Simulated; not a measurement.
NaF: field-gradient calculation

- system: NaF (I4mm, 2 atoms in the cell)
- method: DFT, PBE, PAW with the program's default frozen-core files, scalar-relativistic, no spin polarisation

The structure derives from an entry of the Crystallography Open Database. It belongs to a series of runs on one base structure; here: atom 2 (F) moved by [0.08, 0.0, 0.0] Å, PAW files. Figures and captions count atoms from 1; the log counts them from 0 in places.

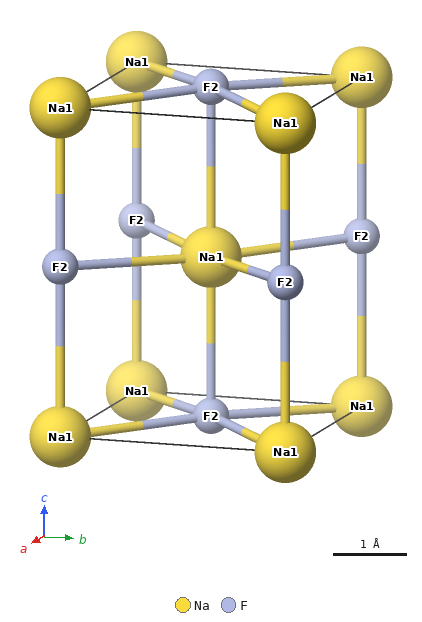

The structure (ball-and-stick view of the cell 2 times as large as that of the calculation, set on its symmetry axes, seen slightly off an axis; atoms are numbered from 1 in the order of the input). Near neighbours in the crystal (not all of them lie inside the picture): Na has 6 F at 2.24 to 2.40 Å; F has 6 Na at 2.24 to 2.40 Å.

## Input file
```yaml
crystal:
  lattice:
    - [0.0, 2.3233, 2.3233]
    - [2.3233, 0.0, 2.3233]
    - [2.3233, 2.3233, 0.0]
  atoms:
    - { symbol: Na, position: [0.0, 0.0, 0.0] }
    - { symbol: F, position: [0.4827831102, 0.5172168898, 0.5172168898] }
kpoints:
  mp_grid: { grid: [10, 10, 10] }
scf:
  occupations: { method: fermi_dirac, width: 0.02 }
hamiltonian:
  xc: pbe
  pseudopotentials: { kind: paw }
output:
  forces: true
  stress: true
  eigenvalues: true
  efg: { contact_densities: true }
  write_density: true
  write_potential: true
  elf: true
  volumetric_format: npy
```

Run on 1 thread of an x86-64 CPU, shared host.

Command:
```bash
dft run input.yaml --threads 1 --pin off --max-ram 2048MiB --backend cpu --events-out ev --progress --plain --runs-dir out
```

## Output
```
Engine: dft, x86_64-unknown-linux-gnu
Pseudopotentials: kind: paw
Pseudopotential: Na, paw, valence charge 9, recommended cutoff 420 eV (normal), Na.paw
Pseudopotential: F, paw, valence charge 7, recommended cutoff 420 eV (normal), F.paw
Functional definition: PBE
  parameter kappa = 0.804
  parameter beta = 0.06672455060314922
  exchange = pbe_x(kappa = kappa, mu = beta*pi^2/3)
  correlation = pbe_c(beta = beta)
Crystal: 2 atoms, lattice volume = 25.081 Å³
Basis set: ecut = 420 eV, 531 PW (Γ), exchange–correlation on 48×48×48 points (8 copies of the dense FFT grid, shifted against one another)
Bands: 12, of which v1, the nominal top of the filled ones, is band 8 counted from 1 (7 counted from 0)
Symmetry: 8 space group operations
Space group: I4mm (ITA 107), of the structure as read, at distance tolerance 2.9e-5 Å
k-points: 102 of 1000 (time reversal used)
Non-local potential: Na, projectors of the file, l = 0: 3, l = 1: 2, l = 2: 1
Non-local potential: F, projectors of the file, l = 0: 2, l = 1: 2, l = 2: 1
PAW form: soft (Blöchl's): semilocal exchange-correlation on the pseudo side does not see the compensation charge
PAW one-centre angular grid: Na, 110 points (default); XC on 64 Gauss nodes
PAW one-centre angular grid: F, 110 points (default); XC on 64 Gauss nodes
Initial density: superposition of atomic densities (neutral atoms: chi_scale 0, normalization atom), corrected by the library's trained network
Initial wavefunctions: pseudopotential atomic-orbital guess
Functional: x = pbe(κ = 0.804, μ = 0.2195149727645171), c = pbe(β = 0.06672455060314922)
SCF iter   1: F=—  HF=-2297.419519 eV  |F-HF|=—  |Δ(HF+E_count)|=         —  Δρ=7.56e-4  dr2=9.40e-5  ethr=1.77e-3  ⟨swp⟩=6.0  Hψ=6951  notcnv=0
preconditioner: auto → none  [insulator: Δε(μ)=6.268 eV  Ē_g=26.336 eV  σ=0.020 eV  W_gap=1.00  n_scr=8 (ndim 8)  ℏωp=27.7 eV  f_vac=0.122  D(μ)=0.00/eV (n_scr^D=0)  ε∞_Penn≈2.1]
SCF iter   2: F=—  HF=-2297.419199 eV  |F-HF|=—  |Δ(HF+E_count)|=   3.19e-4  Δρ=1.02e-3  dr2=1.47e-4  ethr=5.87e-7  ⟨swp⟩=2.3  Hψ=3048  notcnv=0
SCF iter   3: F=—  HF=-2297.419172 eV  |F-HF|=—  |Δ(HF+E_count)|=   2.71e-5  Δρ=3.30e-4  dr2=1.28e-5  ethr=5.87e-7  ⟨swp⟩=2.0  Hψ=1498  notcnv=0
SCF iter   4: F=—  HF=-2297.419187 eV  |F-HF|=—  |Δ(HF+E_count)|=   1.51e-5  Δρ=4.00e-5  dr2=1.34e-7  ethr=8.03e-8  ⟨swp⟩=2.3  Hψ=1685  notcnv=0
SCF iter   5: F=—  HF=-2297.419189 eV  |F-HF|=—  |Δ(HF+E_count)|=   1.30e-6  Δρ=4.22e-5  dr2=3.06e-7  ethr=8.35e-10  ⟨swp⟩=2.0  Hψ=1957  notcnv=0
SCF iter   6: F=-2297.419188 eV  HF=-2297.419189 eV  |F-HF|=3.15e-8  |Δ(HF+E_count)|=   8.15e-8  Δρ=1.41e-5  dr2=3.49e-8  ethr=6.25e-10  ⟨swp⟩=5.0  Hψ=6192  notcnv=0
SCF 1 converged in 6 iterations: F = -2297.419188 eV  dr2 = 3.49e-8
  greatest PAW one-centre occupation: 0.999 electrons in one spin orbital (limit 2), on the Na atom at site 0 (counted from 0), in its partial waves of l = 0
```

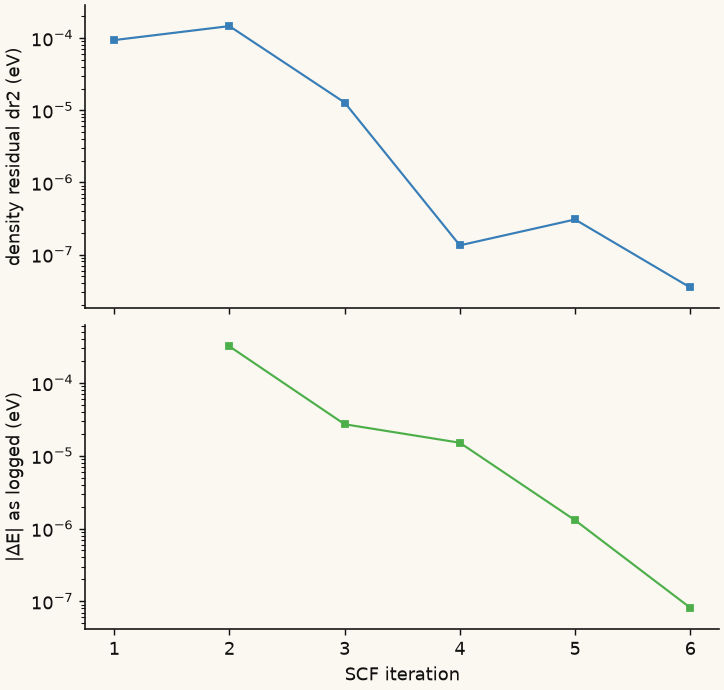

Convergence of the self-consistent field: density residual dr2 and size of the energy change against the SCF iteration. The residual comes down, with one marked jump up, by a factor of about 2.5, at step 5.

```
SCF converged after 6 iterations
Free energy (F): -2297.419188 eV
Harris-Foulkes:  -2297.419189 eV  (|F-HF|=3.15e-8)
Internal energy: -2297.419188 eV  (E = F + TS)
E sigma→0 (E₀):  -2297.419188 eV
Fermi energy:    4.117049 eV
--- Per-component energies (eV) ---
  E_band       = -234.530827
  E_kinetic    = 329.205835
  E_local      = -1698.805020  (includes V_loc(G=0)·N_el)
  E_nonlocal   = 188.699351
  E_hartree    = 603.114897
  E_xc         = -120.191554
  E_vxc        = -154.172165  (∫ρ·V_xc dr)
  E_paw        = -463.636749  (= ΣΔE_a)
  E_vpaw       = -105.684706  (= ΣTr[D̂ρ^β])
  E_aug_tail   = 0.002011  (compensation charges beyond the density's cutoff)
  E_ewald      = -1135.807959
  E_smearing   = -0.000000  (= −TS)
  E_closure    = 0.000000  (closes the sum)
  Σ components = -2297.419188   (vs F -2297.419188, Δ=0.00e0)
--- Forces (eV/Å), atoms counted from 1 ---
  atom   1  Na     0.18849222     0.00000000     0.00000000
  atom   2  F     -0.18849977    -0.00000000     0.00000000
  max |Σ_I F_I| component: 7.55e-6 eV/Å
--- Stress (GPa, compression-positive) ---
        2.360309       0.000000       0.000000
        0.000000       1.649233       0.000000
        0.000000       0.000000       1.649233
  P = ⅓ Tr σ = 1.8863 GPa (18.863 kbar)
--- PAW observables at the nuclei: V_zz in 10²¹ V/m², potentials from the cell's mean, atoms counted from 1 ---
  atom   1  Na V_zz =    -0.063855   η = 0.0000   by run symmetry: allowed
            electrostatic potential = -976.638975 V   contact ρ = 5904.332531 e/Å³
  atom   2  F  V_zz =    -0.059223   η = 0.0000   by run symmetry: allowed
            electrostatic potential = -735.348347 V   contact ρ = 3126.166400 e/Å³
--- Band table (eV; the first three rows and the last of 102) ---
  k-point 0: bands = ["-46.1394", "-18.2152", "-18.0047", "-18.0047", "-17.9788", "0.9563", "0.9567", "0.9567", "7.2293", "19.8966", "19.9065", "19.9065"]
  k-point 1: bands = ["-46.1382", "-18.3617", "-18.0065", "-18.0058", "-17.8197", "0.7637", "0.9329", "0.9330", "7.5839", "18.6201", "20.0513", "20.0576"]
  k-point 2: bands = ["-46.1350", "-18.5545", "-18.0095", "-18.0088", "-17.5956", "0.3194", "0.8710", "0.8712", "8.4992", "16.8601", "20.4263", "20.4340"]
  k-point 101: bands = ["-46.1228", "-18.4360", "-18.1111", "-18.0850", "-17.5424", "-0.0321", "0.2306", "0.4129", "14.1085", "14.1730", "15.7418", "18.1869"]
```

## File rho_z.tsv
```
# z_ang	rho[e/angstrom^3]
# format = dft-planar-average/11
# lattice	0.000000000	2.323300000	2.323300000
# lattice	2.323300000	0.000000000	2.323300000
# lattice	2.323300000	2.323300000	0.000000000
# sites	2
# site	11	0.000000000	0.000000000	0.000000000
# site	9	2.403300000	2.323300000	2.323300000
0.000000	1.231637e0
0.136902	1.147276e0
0.273804	9.262206e-1
0.410705	6.442019e-1
0.547607	3.946554e-1
0.684509	2.449378e-1
0.821411	2.034981e-1
0.958312	2.406428e-1
1.095214	3.381990e-1
1.232116	4.936672e-1
1.369018	6.848168e-1
1.505919	8.592641e-1
1.642821	9.592475e-1
1.779723	9.499657e-1
1.916625	8.348125e-1
2.053526	6.549191e-1
2.190428	4.706573e-1
2.327330	3.308543e-1
2.464232	2.603341e-1
2.601134	2.809070e-1
2.738035	4.170392e-1
2.874937	6.577118e-1
3.011839	9.340619e-1
3.148741	1.150831e0
```

## File v_z.tsv
```
# z_ang	v_es[eV]	v_tot[eV]
# format = dft-planar-average/11
# xc	pbe
# density_cutoff_ev	1680
# datasets	Na=:simpson_from_first_knot:soft	F=:simpson_from_first_knot:soft
# lattice	0.000000000	2.323300000	2.323300000
# lattice	2.323300000	0.000000000	2.323300000
# lattice	2.323300000	2.323300000	0.000000000
# sites	2
# site	11	0.000000000	0.000000000	0.000000000
# site	9	2.403300000	2.323300000	2.323300000
0.000000	-2.277640e0	-1.050354e1
0.136902	-1.876166e0	-1.004286e1
0.273804	-7.407190e-1	-8.827886e0
0.410705	8.918895e-1	-7.102556e0
0.547607	2.645100e0	-5.260292e0
0.684509	4.196748e0	-3.649249e0
0.821411	5.192873e0	-2.696106e0
0.958312	5.140729e0	-2.988490e0
1.095214	4.374867e0	-4.170082e0
1.232116	3.455474e0	-5.539606e0
1.369018	2.598057e0	-6.788272e0
1.505919	1.965634e0	-7.729306e0
1.642821	1.656563e0	-8.211184e0
1.779723	1.642575e0	-8.217279e0
1.916625	1.930453e0	-7.770238e0
2.053526	2.529757e0	-6.903634e0
2.190428	3.318231e0	-5.762137e0
2.327330	4.111408e0	-4.596136e0
2.464232	4.594060e0	-3.834836e0
2.601134	4.131789e0	-4.171211e0
2.738035	2.660030e0	-5.619911e0
2.874937	9.078489e-1	-7.373904e0
3.011839	-7.117742e-1	-8.989916e0
3.148741	-1.858747e0	-1.012133e1
```

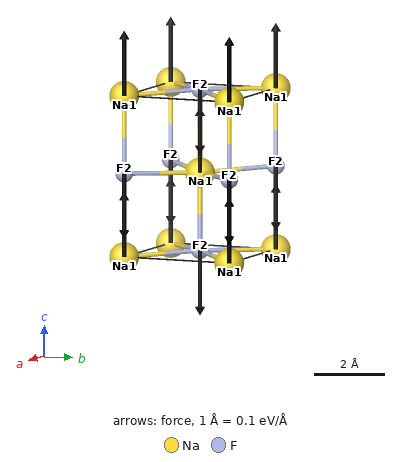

Forces on the atoms as black arrows (ball-and-stick view of the cell 2 times as large as that of the calculation, set on its symmetry axes, seen slightly off an axis; atoms are numbered from 1 in the order of the input). The largest act on F2 (0.19 eV/Å); Na1 (0.19 eV/Å). The geometry is not a stationary point of this energy.

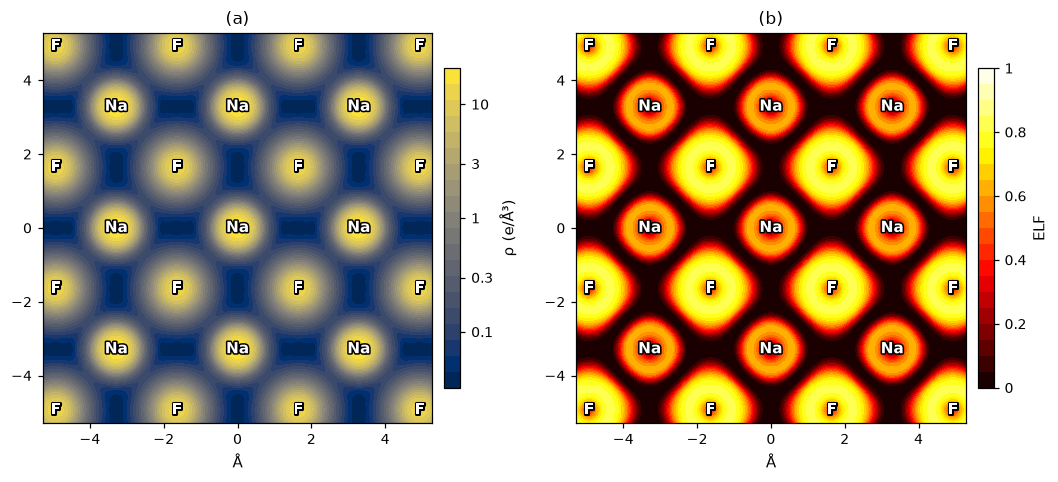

(a) valence charge density (pseudo); (b) electron localisation function on the (001) plane of the conventional cell. The plane passes through Na and F nuclei. Na–F (2.32 Å): ρ at the midpoint is about 0.15 e/Å³; the ELF is about 0.05 at the midpoint, as expected for two separate closed shells. Away from the nuclei the density in this plane falls to 0.03 e/Å³ at its lowest. The strong features right at Na lie inside the PAW spheres (semicore, d or f shells) and say nothing about bonding. The plotted fields are those of the smooth pseudo-waves, so they aren't physical inside the PAW spheres.

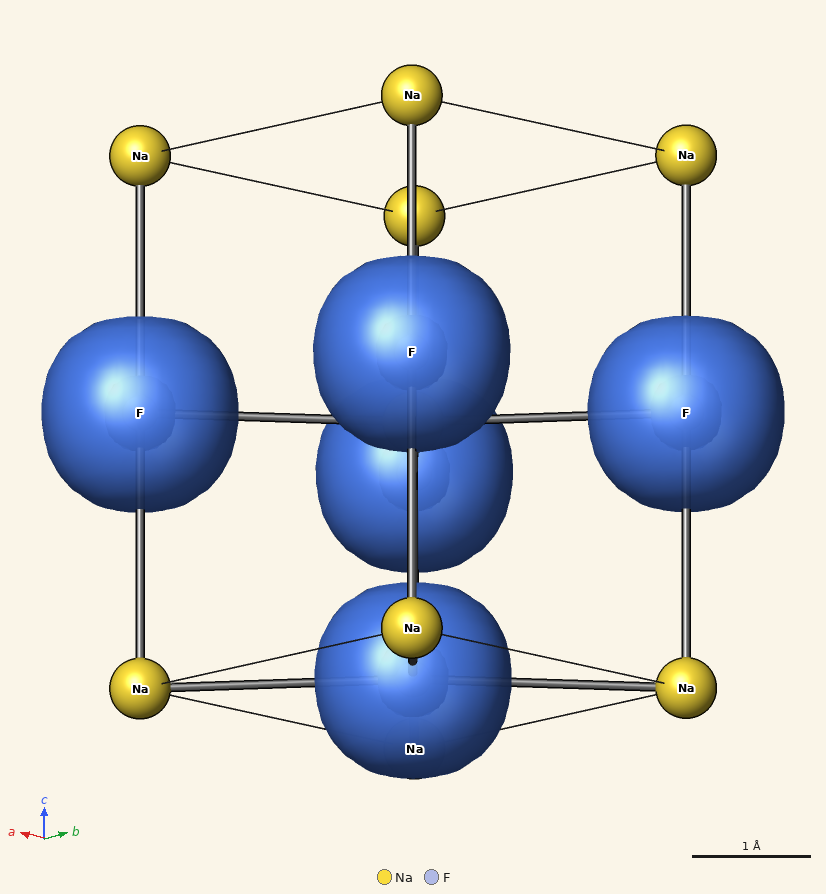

Isosurface of the electron localisation function at 0.7 (blue), seen at an oblique angle. Only the valence region is drawn (cores and ρ < 0.01 e/Å³ removed). Sticks mark near contacts. The outline is the cell set on symmetry axes. Values along some short contacts: Na–F (2.24 Å): the ELF is about 0.05 at the midpoint, which marks ionic bonding with no shared pair. Na–F (2.32 Å): the ELF is about 0.05 at the midpoint (two separate closed shells).

## Results in brief

| quantity | value |
| --- | --- |
| outcome | converged |
| space group (tolerance 0.01 Å) | I4mm (107) |
| electrons treated | 16 |
| free energy | −2297.4192 eV |
| Fermi energy | 4.117 eV |
| gap on the k-point mesh | 6.27 eV |
| pressure | 1.89 GPa |
| field gradient V_zz (10²¹ V/m²) | Na −0.0639, F −0.0592 |
| largest force (length of the vector) | 0.188 eV/Å |
| wall time | 2.4 s |
| peak memory | 0.4 GiB |
